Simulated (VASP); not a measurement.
## Run report: Cd16Te17, geometry relaxation (part 7 of 8)

Cd16Te17 (defect cell, 33 atoms in the cell); Kohn-Sham DFT of a periodic cell, PBE, VASP PAW PBE potentials, recommended, no spin polarisation (VASP 6.6.1); cutoff 450 eV, 2×2×2 k-mesh, Gaussian smearing of 0.01 eV. The structure derives from an entry of the Crystallography Open Database. The run did not end well. The run did not end well; see the last part.

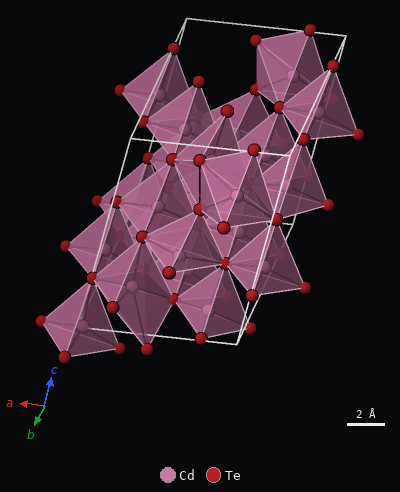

The geometry at step 14 of the log (polyhedral view of the cell of the calculation, seen at an oblique angle; polyhedra are completed across the faces of the cell).

## Parts of OUTCAR, continued
```
     70      -5.8231      2.00000
     71      -5.8225      2.00000
     72      -5.8202      2.00000
     73      -5.8194      2.00000
     74      -5.8172      2.00000
     75      -5.8160      2.00000
     76      -5.8115      2.00000
     77      -5.8103      2.00000
     78      -5.7951      2.00000
     79      -5.7863      2.00000
     80      -5.7828      2.00000
     81      -5.7798      2.00000
     82      -5.7572      2.00000
     83      -5.7446      2.00000
     84      -5.7336      2.00000
     85      -5.7306      2.00000
     86      -5.6182      2.00000
     87      -5.5808      2.00000
     88      -5.5545      2.00000
     89      -5.5429      2.00000
     90      -5.5358      2.00000
     91      -5.4269      2.00000
     92      -5.4234      2.00000
     93      -5.4044      2.00000
     94      -5.4006      2.00000
     95      -5.3750      2.00000
     96      -5.3588      2.00000
     97      -5.3200      2.00000
     98      -2.1399      2.00000
     99      -2.0167      2.00000
    100      -1.9654      2.00000
    101      -1.9386      2.00000
    102      -1.9111      2.00000
    103      -1.8456      2.00000
    104      -1.8317      2.00000
    105      -1.8212      2.00000
    106      -1.7889      2.00000
    107      -1.5864      2.00000
    108      -1.4689      2.00000
    109      -1.0765      2.00000
    110      -0.9722      2.00000
    111      -0.8792      2.00000
    112      -0.8718      2.00000
    113      -0.6813      2.00000
    114      -0.3207      2.00000
    115      -0.2849      2.00000
    116      -0.0931      2.00000
    117       0.0467      2.00000
    118       0.1092      2.00000
    119       0.1429      2.00000
    120       0.2132      2.00000
    121       0.2754      2.00000
    122       0.4248      2.00000
    123       0.4973      2.00000
    124       0.5057      2.00000
    125       0.5576      2.00000
    126       0.5897      2.00000
    127       0.6247      2.00000
    128       0.6338      2.00000
    129       0.6449      2.00000
    130       0.6852      2.00000
    131       0.6955      2.00000
    132       0.7785      2.00000
    133       0.8038      2.00000
    134       0.8670      2.00000
    135       1.0831      2.00000
    136       1.2202      2.00000
    137       1.2533      2.00000
    138       1.2762      2.00000
    139       1.2933      2.00000
    140       1.3059      2.00000
    141       1.3340      2.00000
    142       1.4110      2.00000
    143       1.5277      2.00000
    144       1.6122      2.00000
    145       1.6657      2.00000
    146       2.1693      2.00000
    147       2.3753      2.00000
    148       3.8971      0.00000
    149       4.2516      0.00000
    150       4.4029      0.00000
    151       4.4502      0.00000
    152       4.5106      0.00000
    153       4.5852      0.00000
    154       4.7769      0.00000
    155       4.8868      0.00000
    156       4.9706      0.00000
    157       4.9994      0.00000
    158       5.1145      0.00000
    159       5.2102      0.00000
 [bands above 159 left out]

------------------------ aborting loop because EDIFF is reached ----------------------------------------

  FORCE on cell =-STRESS in cart. coord.  units (eV):
  Direction    XX          YY          ZZ          XY          YZ          ZX
  --------------------------------------------------------------------------------------
  -------------------------------------------------------------------------------------
  Total        8.5217593      6.3732561      9.8396353     -1.0508545      0.1866628     -0.3556728
  in kB       11.7532194      8.7900015     13.5708353     -1.4493396      0.2574455     -0.4905443
  external PRESSURE =      11.3713521 kB  Pullay stress =       0.0000000 kB

 VOLUME and BASIS-vectors are now :
 -----------------------------------------------------------------------------
  energy-cutoff  :      450.00
  volume of cell :     1161.67
      direct lattice vectors                 reciprocal lattice vectors
     6.622282000  6.622282000  6.622282000     0.075502674  0.000000000  0.075502674
    -6.622282000 -6.622282000  6.622282000     0.000000000 -0.075502674  0.075502674
     6.622282000 -6.622282000 -6.622282000     0.075502674 -0.075502674  0.000000000

 POSITION                                       TOTAL-FORCE (eV/Angst)
 -----------------------------------------------------------------------------------
      3.41852     -6.68740     -3.31992         0.001441     -0.001473     -0.005212
     -0.15472     -9.97256      3.19282        -0.002343      0.006413      0.003278
      0.13454     -6.76398      0.00916        -0.002528      0.001967     -0.006456
      3.32868     -3.34595     -0.04118        -0.001237     -0.003923     -0.001549
      6.46651      0.12009      0.35913        -0.001811      0.000760      0.001306
      3.60253     -6.66770      3.16081        -0.002066      0.003314     -0.000167
      6.65750     -3.35781      3.31309        -0.002384     -0.002664     -0.000868
      0.09425     -0.04068     -0.04067        -0.001298     -0.006417     -0.001969
     -3.25393     -6.68934      3.27520         0.002087     -0.001342      0.001365
      0.07576     -3.45617      3.29199         0.001004      0.000886      0.002655
      3.35324      0.05270      3.32609        -0.004700     -0.004660     -0.009163
      6.67103      3.29841      3.30178        -0.004011      0.001870     -0.001473
      3.27136     -3.39757      6.48055        -0.003763     -0.004677      0.002507
      3.29867     -9.93588      0.01755        -0.005519      0.001499     -0.003036
      0.14930     -0.03658      6.46387         0.001859     -0.003502     -0.000878
      3.56876      3.09801      6.90634        -0.001526      0.000865      0.004756
      5.01288     -4.99886     -1.67109        -0.004840     -0.010141      0.004904
      0.57876     -7.42293      4.47006         0.028954      0.022542     -0.023054
      1.77486     -5.05897      1.61301         0.001743      0.006247     -0.004357
      4.91078     -1.73853      1.73843         0.005151     -0.003759      0.016182
      8.38216      1.65126      1.70634        -0.004025     -0.002606     -0.004637
      5.03250     -5.03171      4.94724         0.004014      0.007432     -0.000893
      1.73397     -8.33817     -1.72914         0.003870      0.005288     -0.010293
     -4.97062     -4.99144      8.25069        -0.005760      0.004851     -0.005795
     -1.71387     -4.94083      4.94530         0.000078     -0.006184      0.004188
      1.71970     -1.72024      4.83420         0.002873     -0.018405      0.001836
      5.15584      1.52974      4.96830        -0.001808     -0.005651      0.008939
      1.71011     -1.68701     -1.68653         0.004048      0.017748      0.024096
      4.87830     -1.72074      8.09234         0.004068     -0.004032      0.001510
     -1.45175     -1.71369      8.08127         0.002389      0.001269      0.000555
      1.66219      1.57496      8.28432        -0.016851     -0.008320     -0.002783
     -1.48841     -1.68311      1.68867         0.004755      0.013228     -0.000916
      9.40921     -2.54809     -2.20741        -0.001863     -0.008422      0.005424
 -----------------------------------------------------------------------------------
    total drift:                                0.124306      0.061865     -0.270168

  FREE ENERGIE OF THE ION-ELECTRON SYSTEM (eV)
  ---------------------------------------------------
  free  energy   TOTEN  =       -78.4654501100 eV

  energy  without entropy=      -78.4654501100  energy(sigma->0) =      -78.46545011
```

## CONTCAR
```
Cd16Te17
    1.000000000000000
     6.6222820000000002    6.6222820000000002    6.6222820000000002
    -6.6222820000000002   -6.6222820000000002    6.6222820000000002
     6.6222820000000002   -6.6222820000000002   -6.6222820000000002
  Cd              Te
    16    17
Direct
     0.0074440360965315    0.2542535365370152    0.7630237728533552
     0.2293848115055372    0.9940216399323446    0.7412736480297319
     0.0108495127865919    0.5113899818703502    0.5208560987613605
     0.2482150062447131    0.2495192011631524    0.5039524023933640
     0.5153539938735219    0.0180475384606616    0.4791716583587451
     0.5106510024307220    0.7420789199442565    0.7754299605848409
     0.7528065866647048    0.5036708562597609    0.7561830857537790
     0.0040460934818131    0.0000009193433334    0.0101878054570908
     0.0016060949449202    0.7523495774315658    0.2593825239603836
     0.2542744173320918    0.5095041879653760    0.2666705779250219
     0.5043075794557312    0.2471500925143570    0.2492001984562100
     0.7529743425589625    0.0002545027991410    0.2546419980671997
     0.7362956914119172    0.7458246596044805    0.5035224506327072
     0.2503836510534491    0.7515111969769409    0.9992440686308873
     0.4993118954653839    0.4908013196218589    0.0140349306554220
     0.7908980716723755    0.2875390798761120    0.0355424217615095
     0.2523140415727270    0.2512555917154426    0.7559125945015619
     0.3811993947761031    0.8979525058769542    0.6041486282172686
     0.2557931480842720    0.5037527329396805    0.5159725002175154
     0.5020332673414594    0.2625201024451828    0.5020411648034345
     0.7617082170045200    0.0041588493418025    0.5082009659416249
     0.7534968067474210    0.7534371565591468    0.7598746869629590
     0.0003645917546322    0.4989993844681714    0.7604737414306145
     0.2476538183595739    0.9998158827302494    0.0015718713106474
     0.2439815827531769    0.7464294546224042    0.2436439391583750
     0.4948375133396062    0.4948783531835521    0.2597252748810713
     0.7643992523613907    0.2596200001779904    0.2737801244009075
     0.0017809972211109    0.0000362803500259    0.2564916333666021
     0.9793174866733886    0.7409137706378560    0.4982453254264825
     0.5005461844776330    0.7395460507571796    0.0197772365266581
     0.7509883206556749    0.5065750723909053    0.0065862618835954
     0.0151203526391984    0.2545779539463887    0.0147003528466654
     0.5437545972591418    0.0257216875563587    0.9028076458424061

  0.00000000E+00  0.00000000E+00  0.00000000E+00
  0.00000000E+00  0.00000000E+00  0.00000000E+00
  0.00000000E+00  0.00000000E+00  0.00000000E+00
  0.00000000E+00  0.00000000E+00  0.00000000E+00
  0.00000000E+00  0.00000000E+00  0.00000000E+00
  0.00000000E+00  0.00000000E+00  0.00000000E+00
  0.00000000E+00  0.00000000E+00  0.00000000E+00
  0.00000000E+00  0.00000000E+00  0.00000000E+00
  0.00000000E+00  0.00000000E+00  0.00000000E+00
  0.00000000E+00  0.00000000E+00  0.00000000E+00
  0.00000000E+00  0.00000000E+00  0.00000000E+00
  0.00000000E+00  0.00000000E+00  0.00000000E+00
  0.00000000E+00  0.00000000E+00  0.00000000E+00
  0.00000000E+00  0.00000000E+00  0.00000000E+00
  0.00000000E+00  0.00000000E+00  0.00000000E+00
  0.00000000E+00  0.00000000E+00  0.00000000E+00
  0.00000000E+00  0.00000000E+00  0.00000000E+00
  0.00000000E+00  0.00000000E+00  0.00000000E+00
  0.00000000E+00  0.00000000E+00  0.00000000E+00
  0.00000000E+00  0.00000000E+00  0.00000000E+00
  0.00000000E+00  0.00000000E+00  0.00000000E+00
  0.00000000E+00  0.00000000E+00  0.00000000E+00
  0.00000000E+00  0.00000000E+00  0.00000000E+00
  0.00000000E+00  0.00000000E+00  0.00000000E+00
  0.00000000E+00  0.00000000E+00  0.00000000E+00
  0.00000000E+00  0.00000000E+00  0.00000000E+00
  0.00000000E+00  0.00000000E+00  0.00000000E+00
  0.00000000E+00  0.00000000E+00  0.00000000E+00
  0.00000000E+00  0.00000000E+00  0.00000000E+00
  0.00000000E+00  0.00000000E+00  0.00000000E+00
  0.00000000E+00  0.00000000E+00  0.00000000E+00
  0.00000000E+00  0.00000000E+00  0.00000000E+00
  0.00000000E+00  0.00000000E+00  0.00000000E+00
```

## Trajectory as extended XYZ (Å, eV, eV/Å), 6 of the 70 frames kept, from step=0 to step=69
```
33
Lattice="6.6223 6.6223 6.6223 -6.6223 -6.6223 6.6223 6.6223 -6.6223 -6.6223" Properties=species:S:1:pos:R:3:forces:R:3 step=0 energy=-74.92597
Cd    3.3111   -6.6223   -3.3111   -0.0140  -0.0013   0.0207
Cd    0.0116   -9.9202    3.1684   -0.4158  -0.1322   0.4778
Cd    0.0000   -6.6223    0.0000    0.1288  -0.1163   0.0446
Cd    3.3111   -3.3111    0.0000    0.0078  -0.0117  -0.0343
Cd    6.6223    0.0000    0.0000   -0.0774   0.0858   0.1114
Cd    3.3123   -6.5698    3.3439    0.0279   0.3755  -0.1623
Cd    6.6223   -3.3111    3.3111    0.0132   0.0496   0.0302
Cd    0.0000    0.0000    0.0000    0.0376  -0.0202  -0.0161
Cd   -3.3111   -6.6223    3.3111   -0.0462  -0.0045   0.0325
Cd    0.0000   -3.3111    3.3111   -0.0023   0.0249  -0.0373
Cd    3.3089    0.0599    3.3307   -0.0626  -0.6582  -0.0683
Cd    6.5483    3.2673    3.4054    1.1683   0.4681  -0.5470
Cd    3.3111   -3.3111    6.6223   -0.0434  -0.0221  -0.0148
Cd   -3.2209   -3.2903    6.6358   -0.3978  -0.1061  -0.8539
Cd    0.0000    0.0000    6.6223   -0.0235  -0.0021  -0.0727
Cd    3.3885    3.2046    6.6155   -0.2526   0.3675   0.8899
Te    4.9667   -4.9667   -1.6556    0.1806   0.1807  -0.1902
Te    8.3427   -1.6558   -1.6190   -1.1588   0.8361   0.8038
Te    1.6556   -4.9667    1.6556    0.0247  -0.0043   0.0424
Te    4.9667   -1.6556    1.6556   -0.0686   0.1087   0.0898
Te    8.2779    1.6556    1.6556   -0.1097   0.1049   0.0999
Te    4.9667   -4.9667    4.9667    0.0464   0.0577  -0.0088
Te    1.6556   -8.2779   -1.6556    0.1138  -0.1291   0.0591
Te   -4.9550   -4.9558    8.2019   -1.0736  -1.2427  -1.1683
Te   -1.6556   -4.9667    4.9667    0.0633  -0.0598  -0.0838
Te    1.6556   -1.6556    4.9667    0.1458   0.1183  -0.0824
Te    5.0244    1.6941    4.9883    1.0054  -2.0622   1.3492
Te    1.6556   -1.6556   -1.6556   -0.0829  -0.1003  -0.1149
Te   -1.6556   -8.2779    1.6556   -0.1116   0.1353  -0.1129
Te   -1.6674   -1.6895    8.2369    1.3259   1.4954  -0.7913
Te    1.6556    1.6556    8.2779    0.0569  -0.0161  -0.0189
Te   -1.6556   -1.6556    1.6556   -0.0511  -0.1143  -0.0431
Te    3.3246    3.3244    3.3589   -0.3547   0.3950   0.3698
33
Lattice="6.6223 6.6223 6.6223 -6.6223 -6.6223 6.6223 6.6223 -6.6223 -6.6223" Properties=species:S:1:pos:R:3:forces:R:3 step=14 energy=-77.36517
Cd    3.3283   -6.6332   -3.3244   -0.0466  -0.0713   0.0434
Cd    6.7442   -3.4004   -3.3903   -0.1855   0.1272   0.1278
Cd    0.3135   -6.9336    0.1865   -0.1385   0.0426  -0.1574
Cd    3.3334   -3.3288   -0.0283   -0.0320   0.0020  -0.0331
Cd   -0.5061   -6.0927    7.1495    0.2575  -0.2197  -0.1122
Cd    3.4618   -6.7182    3.1881    0.0544   0.2504  -0.0593
Cd    6.6519   -3.3132    3.3104    0.0130   0.0207  -0.0453
Cd   -0.1566   -0.2450   12.9852    0.2035   0.1665   0.1651
Cd    3.3156   -0.0330    9.9139   -0.0060  -0.0424  -0.0278
Cd    0.0370   -3.3046    3.2611    0.0586  -0.0056   0.0361
Cd    3.3451    0.1900    3.2952   -0.0018  -0.2057  -0.0278
Cd    6.4422    3.2759    3.2948    0.2235   0.0630  -0.0887
Cd    3.3358   -3.2881    6.5962    0.0208  -0.0160  -0.0609
Cd   -3.2622   -3.3392    6.7624   -0.0001  -0.0874  -0.1157
Cd    0.2467    0.1503    6.3257   -0.0890  -0.2054   0.1259
Cd    3.4955    3.0905    6.6441    0.3154  -0.2834   0.2689
Te    4.9887   -4.9416   -1.7337   -0.0064  -0.0507  -0.0060
Te    0.9245   -7.7869    5.1411   -0.3582   0.0382  -0.6566
Te    1.7487   -5.0121    1.6799   -0.0121   0.0633  -0.0843
Te    4.8999   -1.6810    1.7134   -0.0346  -0.0317   0.0729
Te    1.7084   -4.8934    8.3244    0.0068   0.0911   0.1112
Te    4.9372   -4.9845    4.8826    0.0916   0.0141   0.1130
Te    1.8189   -8.4403   -1.6723   -0.1171   0.1613  -0.1436
Te   -5.0435   -5.1528    8.0542   -0.0409  -0.0120   0.0921
Te   -1.7099   -4.9072    4.9107    0.0210  -0.1080  -0.0260
Te    1.7957   -1.6630    4.8300   -0.1233  -0.0390   0.0033
Te    5.3141    1.3068    5.0247   -0.0649   0.0370  -0.0133
Te    8.2841    4.8431    4.8446    0.0144   0.0926   0.0837
Te   -1.6280   -8.3633    1.6934   -0.0137   0.0921  -0.2216
Te   -1.4064   -1.5817    7.9619    0.0525   0.0601   0.2009
Te    1.7146    1.6795    8.2303   -0.2186  -0.1750   0.1871
Te    4.9091    4.8900    8.2337    0.2277   0.1563   0.1364
Te    9.6366   -2.7647   -2.5326   -0.0713   0.0750   0.1117
33
Lattice="6.6223 6.6223 6.6223 -6.6223 -6.6223 6.6223 6.6223 -6.6223 -6.6223" Properties=species:S:1:pos:R:3:forces:R:3 step=28 energy=-78.43388
Cd    3.3890   -6.6812   -3.3372   -0.0064  -0.0631   0.0060
Cd   -0.0820   -9.9706    3.2614   -0.1162   0.0121  -0.0751
Cd    0.1425   -6.7713    0.0000    0.0030   0.0195   0.0644
Cd    3.3329   -3.3543   -0.0605    0.0240  -0.0364   0.0158
Cd    6.4942    0.1231    0.3712   -0.0866   0.0214   0.0079
Cd    3.5879   -6.6572    3.1634    0.0115   0.0044  -0.0282
Cd    6.6712   -3.3578    3.2931   -0.0405   0.0081  -0.0318
Cd   -6.5375   -6.6542    6.5704    0.0112  -0.0367   0.0126
Cd    3.3526   -0.0912    9.8764    0.0489   0.0681  -0.0019
Cd    0.0696   -3.4279    3.2858   -0.0100  -0.0111   0.0204
Cd    3.3190    0.0355    3.3185    0.0041  -0.0237  -0.0301
Cd    6.6447    3.3204    3.3230    0.0401  -0.0116  -0.0361
Cd    3.2997   -3.3761    6.4922    0.0032  -0.0428   0.0006
Cd   -3.3163   -3.3260    6.6439   -0.0134   0.0099  -0.0296
Cd    0.1293   -0.0370    6.4859    0.0196   0.0445  -0.0576
Cd    3.6310    3.0356    6.8957   -0.0751   0.0631  -0.0538
Te    5.0057   -5.0258   -1.6880   -0.0612   0.1343   0.1136
Te    0.5716   -7.3846    4.4762    0.0401   0.0094  -0.0397
Te    1.7696   -5.0472    1.6185   -0.0141  -0.0075  -0.0810
Te    4.9022   -1.7369    1.7284    0.0376  -0.0243   0.0193
Te    8.3784    1.6766    1.7202    0.0348   0.0014  -0.0226
Te    5.0414   -5.0259    4.9351   -0.0192   0.0266   0.0291
Te    1.7286   -8.3540   -1.7254    0.0726   0.0125  -0.0212
Te   -4.9780   -4.9882    8.2452    0.0047  -0.0502  -0.0091
Te   -1.7357   -4.9339    4.9169    0.1036  -0.0532   0.0820
Te    1.7056   -1.7168    4.8683    0.0156  -0.0202  -0.0623
Te    5.1584    1.4955    4.9489   -0.0052  -0.0077  -0.0180
Te   -4.9051   -8.3053    4.9372   -0.1169  -0.0601   0.0380
Te    4.9067   -1.7255    8.1185    0.0133  -0.0284   0.0137
Te   -1.4636   -1.7120    8.0826    0.0587  -0.0057   0.0712
Te    1.6694    1.5673    8.2685    0.0124   0.0128   0.0351
Te   -1.5099   -1.6767    1.6790    0.0150   0.0491   0.0052
Te    9.4010   -2.5372   -2.2015   -0.0088  -0.0147   0.0630
```

The PBE relaxation behind this (33 atoms in its input) lasted 2.1 h of wall time on one NVIDIA H100 GPU, with one MPI rank of AMD EPYC 7R13 (Zen 3). The command was `mpirun -np 1 vasp_std > vasp.out`. The host and GPU were shared with other jobs, which can slow a run.
